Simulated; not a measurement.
LiScS₂

The calculation's input:

```
crystal:
  lattice:
    - [1.9524596155, 1.1272530845, 5.8552609655]
    - [-1.9524596155, 1.1272530845, 5.8552609655]
    - [0.0, -2.2545061691, 5.8552609655]
  atoms:
    - { symbol: Li, position: [0.0083352889, 0.0083352889, 0.0083352889] }
    - { symbol: Sc, position: [0.4988656785, 0.4988656785, 0.4988656785] }
    - { symbol: S, position: [0.7526962842, 0.7526962842, 0.7526962842] }
    - { symbol: S, position: [0.2401027484, 0.2401027484, 0.2401027484] }
basis:
  ecutwfc: 420
kpoints:
  mp_grid: { grid: [9, 9, 9] }
hamiltonian:
  xc: pbesol
scf:
  occupations: { method: gaussian, width: 0.02 }
output:
  forces: true
  stress: true
  eigenvalues: true
  populations: true
  write_density: true
  write_potential: true
  elf: true
  volumetric_format: npy
```

Command:

```sh
dft run input.yaml --threads 1 --pin off --max-ram 1331MiB --backend cpu --events-out ev --progress --plain --runs-dir out
```

Below, planes, directions and counts refer to the conventional cell (a = 3.90 Å, b = 3.90 Å, c = 17.57 Å, α = 90.00°, β = 90.00°, γ = 120.00°).

Space group R3m; a structure from a database of computed crystals, not necessarily the ambient phase; changed on purpose from its base cell (strained and moved within a subgroup); computed pressure about −6 GPa in this cell.

Theory: DFT PBEsol, scalar-relativistic, plane waves, PAW.

Core electrons are frozen (PAW), and the valence fields are smoothed inside the atomic spheres.

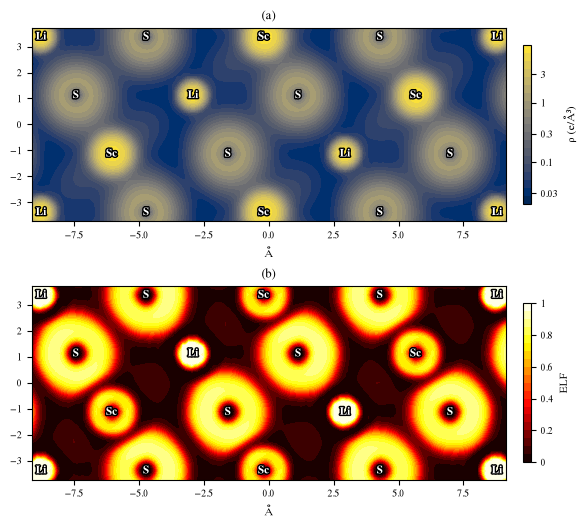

Figure 1. (a) valence electron density; (b) ELF on the (110) plane of the conventional cell.

Describe what can be read from this map.

The plane passes through Li, Sc and S nuclei.
Sc–S (2.61 Å): ρ is about 0.34 e/Å³ halfway; the ELF peaks at about 0.90 in the valence shell of S, 0.8 Å from its nucleus, and is about 0.45 at the midpoint.
Li–S (2.64 Å): the density is about 0.2 e/Å³ at the midpoint; the ELF peaks at about 0.85 in the valence shell of S, 0.9 Å from its nucleus, and falls to about 0 next to Li: a closed-shell, largely ionic contact.
Sc–S (2.65 Å): ρ is about 0.31 e/Å³ halfway; the ELF peaks at about 0.85 in the valence shell of S, 0.9 Å from its nucleus, and is about 0.45 at the midpoint.
Li–S (2.87 Å): ρ at the midpoint is about 0.13 e/Å³; the ELF peaks at about 0.85 in the valence shell of S, 0.9 Å from its nucleus, and falls to about 0 next to Li; a closed-shell, largely ionic contact.
Between the atoms the lowest density in this plane is 0.03 e/Å³.
The features right at Li and Sc lie inside the PAW spheres, where the map follows smoothed inner orbitals and isn't to be read closely.

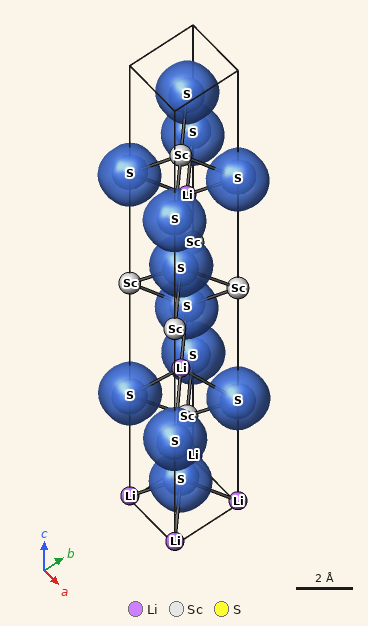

Figure 2. Isosurface of the electron localisation function at 0.8 (blue), seen at an oblique angle. Only the valence region is drawn (cores and ρ < 0.01 e/Å³ removed). Sticks mark near contacts.

Identify the bonds, lone pairs and shells in this picture.

At this value the surface marks out six regions wrapped around S (the valence shell of each), counted in one cell of 12 atoms. Regions shared between cells count once.

Does the calculation give a band gap?

It is gapped, with a Kohn–Sham gap of 1.4 eV at the computed k-points (the band edges may lie off the mesh, which would make the gap smaller).

Run time: the PBEsol single point behind this (4 atoms in its input) took 25 s of wall time on one thread (processor not recorded). The program was a development build.
